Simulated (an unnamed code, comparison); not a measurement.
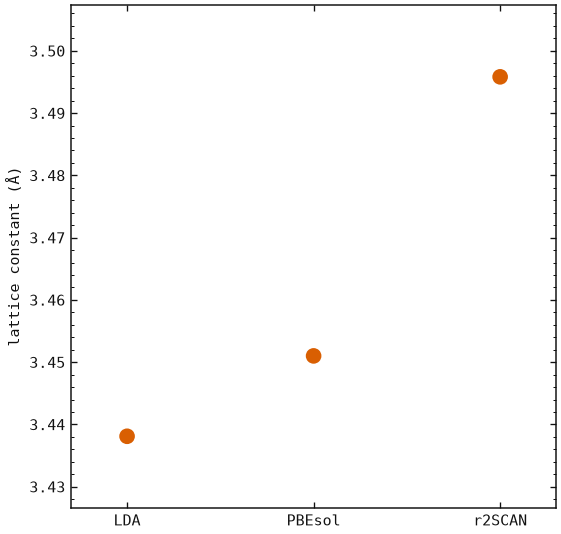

The plot gives the lattice constant b (P2_1/m, standard setting) of MoTe₂ (monoclinic 1T'), space group P2_1/m (No. 11) by several levels of theory; the measured value is left out.

Method: density functional and related methods for the ideal system with static nuclei, beside a published experiment (unnamed code).

The measurement: X-ray pair distribution function refinement; finely ground flux-grown powder.

Settings: LDA: 420 eV, k mesh 6×10×4, own relaxed cell; PBEsol: 420 eV, k mesh 6×10×4, own relaxed cell; r2SCAN: 500 eV, k mesh 6×10×4, own relaxed cell.

Question: Where does the measured value lie?

Answer: The measured value is 3.471 Å. About equally near: PBEsol; r2SCAN. From nearest to farthest: PBEsol 3.451 (−0.6 %); r2SCAN 3.496 (+0.7 %); LDA 3.438 (−0.9 %) (values in Å). The measurement lies within the span of the levels.

Keep in mind: about the measurement: from a PDF fit at 300 K, no uncertainty given; about the measurement and the calculation: same cell edge along the unique axis; measured at 300 K, computed with static nuclei.

Notes kept with the whole set of runs made for this paper; some concern runs or levels that aren't shown here:
- Cells, moduli and phonons were computed without spin-orbit coupling.
- Plain PBE (with or without D3, U or spin-orbit coupling) is not among the levels shown.

Wall times with 12 atoms in the input, where recorded: LDA single point, 11 s; r2SCAN single point, 12 s; PBEsol single point, 15 s; PBEsol cell relaxation, 5.2 min; LDA cell relaxation, 5.4 min; r2SCAN cell relaxation (2 runs), 1.8 to 9.5 min each. They ran on 8 threads of AMD EPYC 7R43 (Zen 3) or Intel Xeon at 2.5 GHz (Skylake/Cascade Lake). This isn't a like-for-like benchmark. The hosts were shared with other jobs. The unnamed code was a development build.
